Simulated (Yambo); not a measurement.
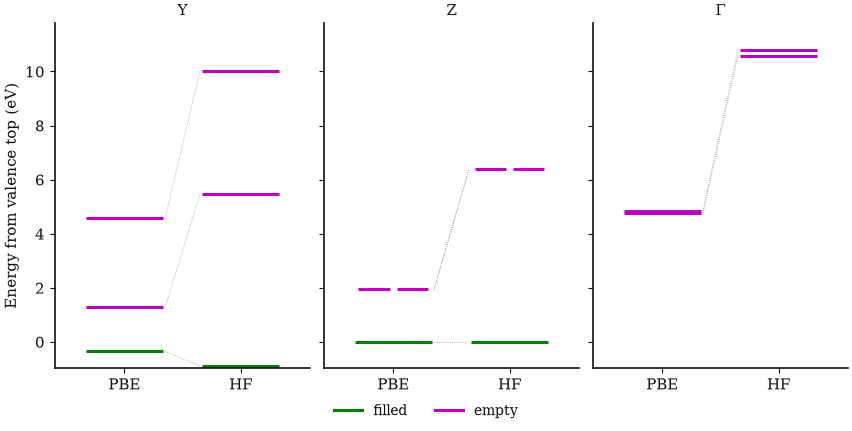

Levels at Y, Z and Γ in PBE and in HF, each set counted from its own valence top. Only the states that were corrected are drawn, so degenerate partners can be missing. In reduced coordinates of the cell that was run, Y is (−0.5, 0.5, 0) and Z is (0, 0, 0.5).

System: PbS, space group Cmcm (No. 63), 4 atoms in the primitive cell; a = 6.34 Å, b = 6.34 Å, c = 4.28 Å, α = 90.00°, β = 90.00°, γ = 141.71°. Starting point: PBE, PseudoDojo 0.4.1 SR PBE standard, no spin polarisation, no spin-orbit coupling, 4×4×4 k mesh, 762 eV cutoff, fixed occupations (Yambo 5.3.0). Many-body step: HF with cutoff of exchange and Vxc 56 Ry.

Question: What does HF do to the gap?

Answer: Over the k points that were corrected, the smallest gap goes from 1.27 eV in PBE (Z to Y) to 5.47 eV in HF (Z to Y), a change of +4.20 eV (+329 %).

Question: Is the correction a rigid shift of the empty levels?

Answer: Counted from the valence top, the lowest empty level moves by +4.20 eV at Y, +4.44 eV at Z and +5.82 eV at Γ: a spread of 1.62 eV on a mean of 4.82 eV, so one scissor shift doesn't describe this level. The top filled level also moves against the valence top, by −0.81 eV at Γ.

| k point | PBE direct gap (eV) | HF direct gap (eV) |
| --- | --- | --- |
| Y | 1.62 | 6.37 |
| Z | 1.94 | 6.38 |
| Γ | 5.13 | 11.75 |

Hartree-Fock has no screening and overstates gaps by far. The potentials hold a filled d shell without the s and p states of that shell, which can shift GW and Hartree-Fock gaps by tenths of an eV. Spin-orbit coupling is left out, which matters for Pb. The k mesh is thin for exact exchange. The usual form of PbS is rocksalt.

The Yambo run behind this (4 atoms in its input) needed 7 s of wall time on one thread of Arm Neoverse V1. The host was shared with other jobs, which can slow a run. The ground-state run before it isn't counted.
